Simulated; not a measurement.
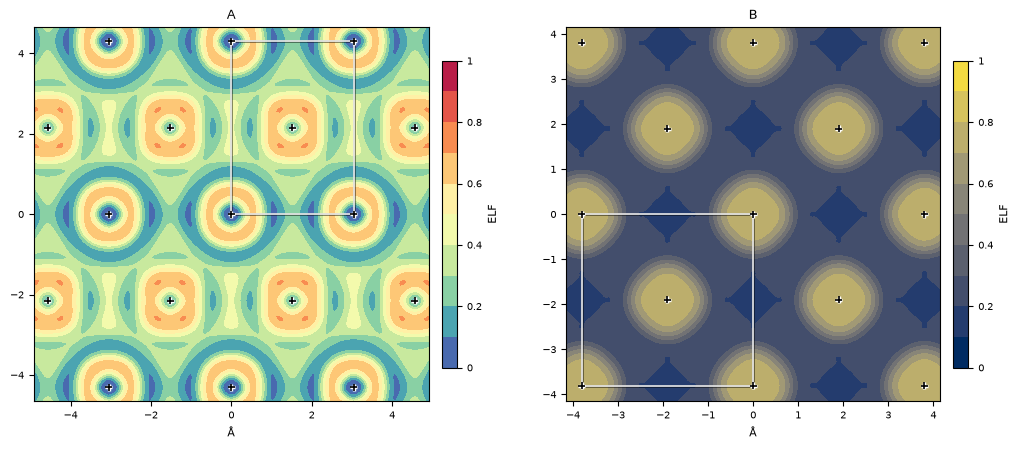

The electron localisation function of 2 systems, each on a plane through atoms (crosses mark nuclei in the plane).

Computed with an electronic-structure code, DFT, PBEsol, PAW with the program's default frozen-core files, scalar-relativistic.

System 1: TiRu, the (011̄) plane of the conventional cell. Space group Pm-3m; a structure from a database of computed crystals, not necessarily the ambient phase; computed without spin polarisation.

System 2: Rh, the (001) plane of the conventional cell. Space group Fm-3m; computed pressure about −5 GPa in this cell; computed without spin polarisation.

```
CELL_PARAMETERS angstrom
3.80310 0.00000 0.00000
0.00000 3.80310 0.00000
0.00000 0.00000 3.80310
ATOMIC_POSITIONS crystal
Rh 0.00000 0.00000 0.00000
Rh 0.50000 0.50000 0.00000
Rh 0.50000 0.00000 0.50000
Rh 0.00000 0.50000 0.50000
```

**Which map belongs to which system?**

Panel A is system 1, TiRu: the plane holds Ti and Ru. Ti–Ru (2.64 Å): the ELF is about 0.30 at the midpoint (no shared electron pair shows on this line). Panel B is system 2, Rh: the plane holds Rh. Rh–Rh (2.69 Å): the ELF is about 0.25 at the midpoint; no localised pair shows between them.

Cost: of two timed runs behind this, the shorter took 3.6 s of wall time and the longer 5.7 s, on one thread (processor not recorded). Launch command: `dft run input.yaml --threads 1 --pin off --max-ram 2048MiB --backend cpu --events-out ev --progress --plain --runs-dir out`. The program was a development build.
